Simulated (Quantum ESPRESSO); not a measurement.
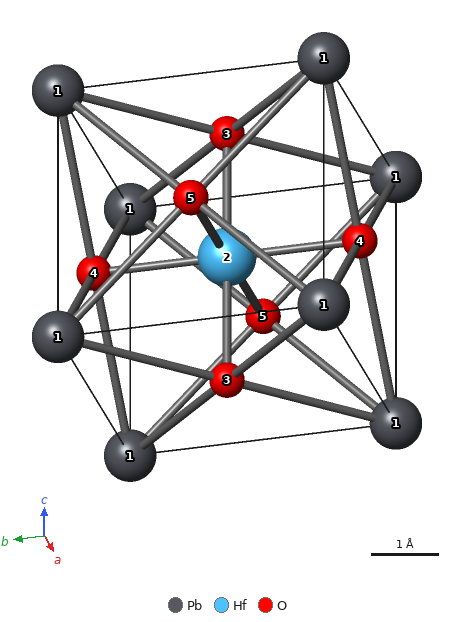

The structure as given in the input (ball-and-stick view of the cell of the calculation, seen at an oblique angle; atoms are numbered from 1 in the order of the input). An atom can appear more than once, as a periodic image.

# Single-point calculation of HfPbO₃

HfPbO₃ (5 atoms in the cell), computed with Kohn-Sham DFT of a periodic cell, PBEsol, GBRV 1.5 PBEsol, no spin polarisation (Quantum ESPRESSO 7.5).

The structure derives from a Materials Project entry. The volume is scaled by 0.98.

The program's output:
```
This program is part of the open-source Quantum ESPRESSO suite
     for quantum simulation of materials; please cite
         "P. Giannozzi et al., J. Phys.:Condens. Matter 21 395502 (2009);
         "P. Giannozzi et al., J. Phys.:Condens. Matter 29 465901 (2017);
         "P. Giannozzi et al., J. Chem. Phys. 152 154105 (2020);
          URL
     in publications or presentations arising from this work. More details at

     Message from routine setup:
     using ibrav=0 with symmetry is DISCOURAGED, use correct ibrav instead

     K-points division:     npool     =       2
     Subspace diagonalization in iterative solution of the eigenvalue problem:
     a serial algorithm will be used

     G-vector sticks info
     --------------------
     sticks:   dense  smooth     PW     G-vecs:    dense   smooth      PW
     Sum        1749     877    261                54795    19381    3119

     Using Slab Decomposition

     bravais-lattice index     =            0
     lattice parameter (alat)  =       7.8000  a.u.
     unit-cell volume          =     474.5550 (a.u.)^3
     number of atoms/cell      =            5
     number of atomic types    =            3
     number of electrons       =        44.00
     number of Kohn-Sham states=           31
     kinetic-energy cutoff     =      45.0000  Ry
     charge density cutoff     =     360.0000  Ry
     scf convergence threshold =      1.0E-09
     mixing beta               =       0.5000
     number of iterations used =            8  plain     mixing
     Exchange-correlation= SLA  PW   PSX  PSC
                           (   1   4  10   8   0   0   0)

     celldm(1)=   7.800017  celldm(2)=   0.000000  celldm(3)=   0.000000
     celldm(4)=   0.000000  celldm(5)=   0.000000  celldm(6)=   0.000000

     crystal axes: (cart. coord. in units of alat)
               a(1) = (   1.000000   0.000000   0.000000 )
               a(2) = (   0.000000   1.000000   0.000000 )
               a(3) = (   0.000000   0.000000   1.000000 )

     reciprocal axes: (cart. coord. in units 2 pi/alat)
               b(1) = (  1.000000  0.000000  0.000000 )
               b(2) = (  0.000000  1.000000  0.000000 )
               b(3) = (  0.000000  0.000000  1.000000 )

     PseudoPot. # 1 for Pb read from file:
     pb_pbesol_v1.uspp.F.UPF
     Pseudo is Ultrasoft + core correction, Zval = 14.0
     Generated by new atomic code, or converted to UPF format
     Using radial grid of  899 points,  6 beta functions with:
                l(1) =   0
                l(2) =   0
                l(3) =   1
                l(4) =   1
                l(5) =   2
                l(6) =   2
     Q(r) pseudized with  6 coefficients,  rinner =    1.000   1.000   1.000
                                                       1.000   1.000

     PseudoPot. # 2 for Hf read from file:
     hf_pbesol_v1.uspp.F.UPF
     Pseudo is Ultrasoft + core correction, Zval = 12.0
     Generated by new atomic code, or converted to UPF format
     Using radial grid of  921 points,  8 beta functions with:
                l(1) =   0
                l(2) =   0
                l(3) =   0
                l(4) =   1
                l(5) =   1
                l(6) =   2
                l(7) =   2
                l(8) =   3
     Q(r) pseudized with  6 coefficients,  rinner =    1.200   1.200   1.200
                                                       1.200   1.200   1.200
                                                       1.200

     PseudoPot. # 3 for O  read from file:
     o_pbesol_v1.2.uspp.F.UPF
     Pseudo is Ultrasoft + core correction, Zval =  6.0
     Generated by new atomic code, or converted to UPF format
     Using radial grid of  737 points,  5 beta functions with:
                l(1) =   0
                l(2) =   0
                l(3) =   1
                l(4) =   1
                l(5) =   2
     Q(r) pseudized with  8 coefficients,  rinner =    0.900   0.900   0.900
                                                       0.900   0.900

     atomic species   valence    mass     pseudopotential
     Pb               14.00   207.20000     Pb( 1.00)
     Hf               12.00   178.49000     Hf( 1.00)
     O                 6.00    15.99900     O ( 1.00)

     48 Sym. Ops., with inversion, found

   Cartesian axes

     site n.     atom                  positions (alat units)
         1        Pb     tau(   1) = (   0.0000000   0.0000000   0.0000000  )
         2        Hf     tau(   2) = (   0.5000000   0.5000000   0.5000000  )
         3        O      tau(   3) = (   0.5000000   0.5000000   0.0000000  )
         4        O      tau(   4) = (   0.5000000   0.0000000   0.5000000  )
         5        O      tau(   5) = (   0.0000000   0.5000000   0.5000000  )

     number of k points=    20  Fermi-Dirac smearing, width (Ry)=  0.0037
                       cart. coord. in units 2pi/alat
        k(    1) = (   0.0000000   0.0000000   0.0000000), wk =   0.0058309
        k(    2) = (   0.0000000   0.0000000   0.1428571), wk =   0.0349854
        k(    3) = (   0.0000000   0.0000000   0.2857143), wk =   0.0349854
        k(    4) = (   0.0000000   0.0000000   0.4285714), wk =   0.0349854
        k(    5) = (   0.0000000   0.1428571   0.1428571), wk =   0.0699708
        k(    6) = (   0.0000000   0.1428571   0.2857143), wk =   0.1399417
        k(    7) = (   0.0000000   0.1428571   0.4285714), wk =   0.1399417
        k(    8) = (   0.0000000   0.2857143   0.2857143), wk =   0.0699708
        k(    9) = (   0.0000000   0.2857143   0.4285714), wk =   0.1399417
        k(   10) = (   0.0000000   0.4285714   0.4285714), wk =   0.0699708
        k(   11) = (   0.1428571   0.1428571   0.1428571), wk =   0.0466472
        k(   12) = (   0.1428571   0.1428571   0.2857143), wk =   0.1399417
        k(   13) = (   0.1428571   0.1428571   0.4285714), wk =   0.1399417
        k(   14) = (   0.1428571   0.2857143   0.2857143), wk =   0.1399417
        k(   15) = (   0.1428571   0.2857143   0.4285714), wk =   0.2798834
        k(   16) = (   0.1428571   0.4285714   0.4285714), wk =   0.1399417
        k(   17) = (   0.2857143   0.2857143   0.2857143), wk =   0.0466472
        k(   18) = (   0.2857143   0.2857143   0.4285714), wk =   0.1399417
        k(   19) = (   0.2857143   0.4285714   0.4285714), wk =   0.1399417
        k(   20) = (   0.4285714   0.4285714   0.4285714), wk =   0.0466472

     Dense  grid:    54795 G-vectors     FFT dimensions: (  48,  48,  48)

     Smooth grid:    19381 G-vectors     FFT dimensions: (  36,  36,  36)

     Check: negative core charge=   -0.000004

     Initial potential from superposition of free atoms

     starting charge      41.9979, renormalised to      44.0000

     negative rho (up, down):  1.329E-01 0.000E+00
     Starting wfcs are   34 randomized atomic wfcs

     Self-consistent Calculation

     iteration #  1     ecut=    45.00 Ry     beta= 0.50
     Davidson diagonalization with overlap
     ethr =  1.00E-02,  avg # of iterations =  3.5

     negative rho (up, down):  1.293E-01 0.000E+00

     total energy              =    -419.03040603 Ry
     estimated scf accuracy    <       1.85924236 Ry

     iteration #  2     ecut=    45.00 Ry     beta= 0.50
     Davidson diagonalization with overlap
     ethr =  4.23E-03,  avg # of iterations =  2.1

     negative rho (up, down):  1.305E-01 0.000E+00

     total energy              =    -419.47344681 Ry
     estimated scf accuracy    <       0.76146736 Ry

     iteration #  3     ecut=    45.00 Ry     beta= 0.50
     Davidson diagonalization with overlap
     ethr =  1.73E-03,  avg # of iterations =  2.1

     negative rho (up, down):  1.321E-01 0.000E+00

     total energy              =    -419.60809920 Ry
     estimated scf accuracy    <       0.03310548 Ry

     iteration #  4     ecut=    45.00 Ry     beta= 0.50
     Davidson diagonalization with overlap
     ethr =  7.52E-05,  avg # of iterations =  6.2

     negative rho (up, down):  1.333E-01 0.000E+00

     total energy              =    -419.61201285 Ry
     estimated scf accuracy    <       0.00130227 Ry

     iteration #  5     ecut=    45.00 Ry     beta= 0.50
     Davidson diagonalization with overlap
     c_bands:  1 eigenvalues not converged
     ethr =  2.96E-06,  avg # of iterations = 12.2

     negative rho (up, down):  1.337E-01 0.000E+00

     total energy              =    -419.61214560 Ry
     estimated scf accuracy    <       0.00006462 Ry

     iteration #  6     ecut=    45.00 Ry     beta= 0.50
     Davidson diagonalization with overlap
     ethr =  1.47E-07,  avg # of iterations =  6.5

     negative rho (up, down):  1.339E-01 0.000E+00

     total energy              =    -419.61216374 Ry
     estimated scf accuracy    <       0.00000307 Ry

     iteration #  7     ecut=    45.00 Ry     beta= 0.50
     Davidson diagonalization with overlap
     c_bands:  2 eigenvalues not converged
     ethr =  6.98E-09,  avg # of iterations =  4.5

     negative rho (up, down):  1.339E-01 0.000E+00

     total energy              =    -419.61216576 Ry
     estimated scf accuracy    <       0.00000006 Ry

     iteration #  8     ecut=    45.00 Ry     beta= 0.50
     Davidson diagonalization with overlap
     c_bands:  1 eigenvalues not converged
     ethr =  1.36E-10,  avg # of iterations =  4.2

     negative rho (up, down):  1.339E-01 0.000E+00

     total energy              =    -419.61216578 Ry
     estimated scf accuracy    <          6.7E-09 Ry

     iteration #  9     ecut=    45.00 Ry     beta= 0.50
     Davidson diagonalization with overlap
     ethr =  1.53E-11,  avg # of iterations =  2.8

     negative rho (up, down):  1.339E-01 0.000E+00

     End of self-consistent calculation

          k = 0.0000 0.0000 0.0000 (  2469 PWs)   bands (ev):

   -49.8235 -18.6565 -18.6565 -18.6565  -7.1648  -6.4551  -6.4551  -5.7210
    -5.7210  -5.7210  -5.5621  -5.5621   3.7023   7.1255   7.1255   7.1255
     8.8465   8.8465   8.8465   9.4180   9.4180   9.4180  14.0850  14.0850
    14.0850  16.4379  16.4379  16.4379  18.3989  18.3989  19.6034

          k = 0.0000 0.0000 0.1429 (  2445 PWs)   bands (ev):

   -49.8234 -18.6852 -18.6556 -18.6556  -7.0712  -6.4250  -6.3667  -5.7252
    -5.7252  -5.7206  -5.5942  -5.5427   3.5014   7.1620   7.1620   7.2388
     8.7006   8.7006   8.7978   8.9560   9.3749   9.3749  14.0951  14.4756
    14.4756  15.3709  16.3636  16.3636  18.5043  19.1030  19.1675

          k = 0.0000 0.0000 0.2857 (  2421 PWs)   bands (ev):

   -49.8232 -18.7485 -18.6536 -18.6536  -6.9013  -6.3470  -6.1346  -5.7347
    -5.7347  -5.7196  -5.6770  -5.4676   3.1285   6.6707   7.2375   7.2375
     8.3795   8.3795   8.6924   8.9808   9.3614   9.3614  13.7471  14.1185
    15.0801  15.0801  16.4788  16.4788  18.6680  19.1121  20.1588

          k = 0.0000 0.0000 0.4286 (  2404 PWs)   bands (ev):

   -49.8230 -18.7982 -18.6519 -18.6519  -6.7977  -6.2665  -5.9553  -5.7612
    -5.7422  -5.7422  -5.7188  -5.3377   2.8852   5.8269   7.2849   7.2849
     8.1618   8.1618   8.6114   9.3815   9.3815   9.6952  12.4791  14.1375
    15.1464  15.1464  17.0680  17.0680  18.7470  19.1153  20.4773

          k = 0.0000 0.1429 0.1429 (  2428 PWs)   bands (ev):

   -49.8233 -18.6847 -18.6838 -18.6547  -6.9758  -6.3666  -6.3152  -5.7285
    -5.7256  -5.7243  -5.5887  -5.5519   3.3419   7.0951   7.2062   7.3677
     8.3516   8.5895   8.7636   8.9681   9.1160   9.2952  14.4154  14.5685
    14.6017  15.3741  15.6700  16.2341  18.8814  19.1120  19.5778

          k = 0.0000 0.1429 0.2857 (  2419 PWs)   bands (ev):

   -49.8231 -18.7474 -18.6821 -18.6526  -6.8151  -6.2813  -6.0995  -5.7348
    -5.7346  -5.7242  -5.6373  -5.4885   3.0274   6.6693   7.2112   7.3008
     7.9359   8.3113   8.5562   8.9765   9.2329   9.2961  13.7597  14.5072
    15.1055  15.1224  16.1911  16.2529  19.0584  19.1151  20.4915

          k = 0.0000 0.1429 0.4286 (  2427 PWs)   bands (ev):

   -49.8229 -18.7970 -18.6804 -18.6510  -6.7294  -6.2052  -5.9222  -5.7599
    -5.7426  -5.7238  -5.6733  -5.3583   2.8117   5.8361   7.1838   7.3650
     7.7779   8.1064   8.7270   8.9150   9.2347   9.5927  12.8524  14.5604
    14.9989  15.0426  16.8527  17.0251  19.0975  19.1165  20.8990

          k = 0.0000 0.2857 0.2857 (  2424 PWs)   bands (ev):

   -49.8229 -18.7456 -18.7443 -18.6505  -6.7186  -6.0561  -5.9886  -5.7359
    -5.7339  -5.7139  -5.5671  -5.5240   2.8101   6.6925   6.6996   7.4447
     7.4773   7.8343   8.1196   9.0654   9.2477   9.3231  13.6997  14.8212
    14.8526  15.5778  15.9178  16.5664  19.1173  19.2959  21.1580

          k = 0.0000 0.2857 0.4286 (  2413 PWs)   bands (ev):

   -49.8227 -18.7943 -18.7430 -18.6488  -6.6992  -5.9091  -5.8360  -5.7435
    -5.7351  -5.7299  -5.5539  -5.4164   2.6470   5.8503   6.7653   7.2078
     7.5558   7.8521   7.9535   9.0085   9.0339   9.5099  13.6125  14.6621
    14.6813  15.5512  16.5190  17.3006  19.1186  19.2524  21.7636

          k = 0.0000 0.4286 0.4286 (  2428 PWs)   bands (ev):

   -49.8226 -18.7922 -18.7920 -18.6472  -6.7245  -5.7613  -5.7443  -5.7439
    -5.7263  -5.5474  -5.4808  -5.4669   2.5165   5.7205   6.0557   7.3562
     7.4500   7.7199   7.8111   8.5361   8.8988   9.7876  14.1974  14.3553
    14.4358  16.3556  16.3655  17.7816  19.1147  19.1193  22.3109

          k = 0.1429 0.1429 0.1429 (  2421 PWs)   bands (ev):

   -49.8232 -18.6840 -18.6829 -18.6829  -6.8717  -6.2959  -6.2959  -5.7329
    -5.7329  -5.7179  -5.5662  -5.5662   3.2240   7.0345   7.0345   7.5378
     8.2778   8.2778   8.9511   8.9530   8.9530   9.0181  14.1255  14.9093
    14.9093  15.4172  15.6937  15.6937  19.1146  19.6088  19.6088

          k = 0.1429 0.1429 0.2857 (  2417 PWs)   bands (ev):

   -49.8230 -18.7464 -18.6814 -18.6808  -6.7031  -6.2491  -6.0815  -5.7484
    -5.7315  -5.7035  -5.6027  -5.4918   2.9740   6.6609   6.8553   7.2835
     7.9781   8.0376   8.6026   9.0299   9.0841   9.1618  13.4783  14.9337
    15.0239  15.3979  16.0823  16.1711  19.1163  19.6638  20.7535

          k = 0.1429 0.1429 0.4286 (  2422 PWs)   bands (ev):

   -49.8228 -18.7958 -18.6796 -18.6792  -6.6225  -6.2069  -5.9072  -5.7589
    -5.7279  -5.6829  -5.6385  -5.3600   2.7911   5.8434   6.6875   7.3723
     7.9424   7.9667   8.4100   9.0684   9.0843   9.3740  13.0278  14.5132
    14.9925  15.3990  16.9185  16.9301  19.1171  19.6762  21.0977

          k = 0.1429 0.2857 0.2857 (  2417 PWs)   bands (ev):

   -49.8228 -18.7445 -18.7434 -18.6789  -6.5707  -6.0863  -6.0197  -5.7462
    -5.7348  -5.6559  -5.5266  -5.4870   2.8414   6.5907   6.6128   6.7472
     7.2369   7.9625   8.6607   8.7707   9.1059   9.3424  13.2569  14.9230
    15.2774  15.8610  16.0067  16.5839  19.1174  20.0999  21.7328

          k = 0.1429 0.2857 0.4286 (  2419 PWs)   bands (ev):

   -49.8226 -18.7932 -18.7420 -18.6772  -6.5509  -6.0258  -5.8800  -5.7456
    -5.7239  -5.6021  -5.5108  -5.3668   2.7274   5.8519   6.4294   6.6832
     7.0826   8.0672   8.3163   8.8291   8.9482   9.4956  13.5400  14.3599
    15.3092  15.8791  16.7120  17.2858  19.1181  20.0348  22.1000

          k = 0.1429 0.4286 0.4286 (  2424 PWs)   bands (ev):

   -49.8225 -18.7912 -18.7910 -18.6755  -6.5793  -5.8711  -5.8661  -5.7398
    -5.7007  -5.4593  -5.3863  -5.3698   2.6601   5.7165   6.0517   6.4836
     6.5813   7.9482   8.1861   8.6946   8.7321   9.7848  14.0735  14.5318
    14.8791  16.6079  16.6180  17.7848  19.1189  19.8274  22.1727

          k = 0.2857 0.2857 0.2857 (  2428 PWs)   bands (ev):

   -49.8226 -18.7426 -18.7412 -18.7412  -6.3154  -6.0786  -6.0786  -5.7297
    -5.7297  -5.5594  -5.4174  -5.4174   2.8944   6.1698   6.1698   6.6312
     6.9874   6.9874   8.2515   9.2281   9.2281   9.4284  13.1400  15.2599
    15.2599  16.4898  16.4898  16.7124  19.1173  21.6527  21.6527

          k = 0.2857 0.2857 0.4286 (  2417 PWs)   bands (ev):

   -49.8224 -18.7908 -18.7401 -18.7395  -6.2808  -6.1186  -5.9558  -5.7246
    -5.7112  -5.4551  -5.3696  -5.2747   2.9144   5.8379   5.8426   6.1233
     6.8420   6.9529   7.6761   9.3065   9.3258   9.5581  13.7647  14.6224
    15.6073  16.5765  17.1997  17.2571  19.1179  21.2023  22.0120

          k = 0.2857 0.4286 0.4286 (  2415 PWs)   bands (ev):

   -49.8223 -18.7889 -18.7887 -18.7380  -6.2784  -6.0099  -6.0005  -5.7142
    -5.6955  -5.3172  -5.2196  -5.2068   3.0629   5.6778   5.7043   5.7469
     6.0950   6.8796   6.9118   9.4436   9.4442   9.7789  14.4193  14.9683
    15.4447  17.1763  17.1941  17.7806  19.1182  20.7131  22.1465

          k = 0.4286 0.4286 0.4286 (  2404 PWs)   bands (ev):

   -49.8221 -18.7871 -18.7869 -18.7869  -6.0997  -6.0763  -6.0763  -5.6935
    -5.6935  -5.1315  -5.1052  -5.1052   3.5510   5.3258   5.3258   5.5360
     5.8879   6.0888   6.0888   9.7608   9.7608   9.7865  15.1146  15.5713
    15.5713  17.7267  17.7717  17.7717  19.1180  20.7793  20.7793

     the Fermi energy is    11.3837 ev

!    total energy              =    -419.61216579 Ry
     estimated scf accuracy    <          1.9E-10 Ry
     smearing contrib. (-TS)   =      -0.00000000 Ry
     internal energy E=F+TS    =    -419.61216579 Ry

     The total energy is F=E-TS. E is the sum of the following terms:
     one-electron contribution =     -64.63973935 Ry
     hartree contribution      =      61.68314558 Ry
     xc contribution           =    -160.06406462 Ry
     ewald contribution        =    -256.59150740 Ry

     convergence has been achieved in   9 iterations

     Computing stress (Cartesian axis) and pressure

     negative rho (up, down):  1.339E-01 0.000E+00
          total   stress  (Ry/bohr**3)                   (kbar)     P=      -20.06
  -0.00013634   0.00000000   0.00000000          -20.06        0.00        0.00
   0.00000000  -0.00013634   0.00000000            0.00      -20.06        0.00
   0.00000000   0.00000000  -0.00013634            0.00        0.00      -20.06

=------------------------------------------------------------------------------=
   JOB DONE.
=------------------------------------------------------------------------------=
```

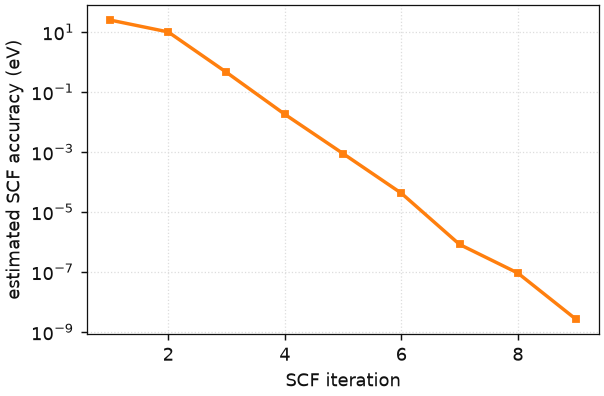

Convergence of the self-consistent field: estimated SCF accuracy against the iteration. The field takes 9 iterations in all.

The run was set up as follows.

Input file:
```
&CONTROL
  calculation = 'scf'
  prefix = 'pwscf'
  outdir = './tmp'
  pseudo_dir = './pseudo'
  tstress = .true.
  disk_io = 'nowf'
/
&SYSTEM
  ibrav = 0
  nat = 5
  ntyp = 3
  ecutwfc = 45
  ecutrho = 360
  nbnd = 31
  occupations = 'smearing'
  smearing = 'fd'
  degauss = 0.00367493
/
&ELECTRONS
  conv_thr = 1d-09
  electron_maxstep = 120
  mixing_beta = 0.5
/
ATOMIC_SPECIES
Pb   207.2000 pb_pbesol_v1.uspp.F.UPF
Hf   178.4900 hf_pbesol_v1.uspp.F.UPF
O     15.9990 o_pbesol_v1.2.uspp.F.UPF
CELL_PARAMETERS angstrom
   4.1275910254    0.0000000000    0.0000000000
   0.0000000000    4.1275910254    0.0000000000
   0.0000000000    0.0000000000    4.1275910254
ATOMIC_POSITIONS crystal
Pb     0.0000000000    0.0000000000    0.0000000000
Hf     0.5000000000    0.5000000000    0.5000000000
O      0.5000000000    0.5000000000    0.0000000000
O      0.5000000000    0.0000000000    0.5000000000
O      0.0000000000    0.5000000000    0.5000000000
K_POINTS automatic
7 7 7 0 0 0
```

Run as:
```bash
OMP_NUM_THREADS=1 mpirun -n 2 pw.x -nk 2 -in pw.in > pw.out
```

Results in brief:

| quantity | value |
| --- | --- |
| outcome | converged |
| space group (tolerance 0.01 Å) | Pm-3m (221) |
| electrons treated | 44 |
| free energy | −5709.1144 eV |
| Fermi energy | 11.384 eV |
| gap on the k-point mesh | 2.69 eV |
| pressure | −2.01 GPa |
| hardware | 2 threads of Intel Xeon @ 2.50GHz (Skylake/Cascade Lake), 16 GiB of memory available, shared host |
| wall time | 28 s (CPU time 56 s) |
| peak memory | 0.54 GiB |

Notes:

Notes on the run: negative rho. Spin–orbit coupling is left out, which matters for Hf and Pb.
